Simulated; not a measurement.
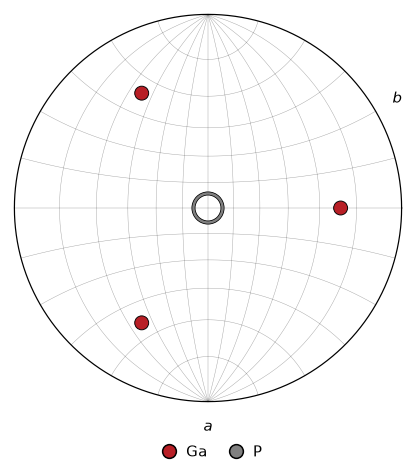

Crystal: GaP, the end point of a relaxation at fixed volume with the program, DFT r2SCAN, scalar-relativistic, plane waves, PAW. Directions from one phosphorus atom at (1/3, 2/3, 0.725) to its bonded neighbours, in stereographic projection down c (filled: above the plane of the page or in it, open: below). Geometry calculated from the standardised cell; symmetry tolerance 0.002 Å.

Neighbours are counted up to 2.79 Å for Ga, 2.48 Å for P.

```
Ga P
1.0
     3.75970    0.00000    0.00000
    -1.87985    3.25600    0.00000
     0.00000    0.00000   18.76168
Ga P
6 6
Direct
  0.66667 0.33333 0.76940
  0.66667 0.33333 0.89727
  0.33333 0.66667 0.10273
  0.33333 0.66667 0.23060
  0.00000 0.00000 0.43607
  0.00000 0.00000 0.56393
  0.33333 0.66667 0.72457
  0.00000 0.00000 0.94210
  0.00000 0.00000 0.05790
  0.66667 0.33333 0.27543
  0.66667 0.33333 0.39124
  0.33333 0.66667 0.60876
```

### How many neighbours are there, and at what angles?

4: 1 P at 2.17 Å, 3 Ga at 2.33 Å. Angles between bonds: 108° (3×), 111° (3×).

### What is the site's symmetry in the crystal?

Point group 3m (C3v), order 6: one threefold axis, three mirror planes. In No. 166, R-3m, hexagonal axes this is Wyckoff position 6c.

Cost: the r2SCAN fixed-volume relaxation behind this (4 atoms in its input) took 66 s (wall time) on one thread (processor not recorded). The program was a development build.
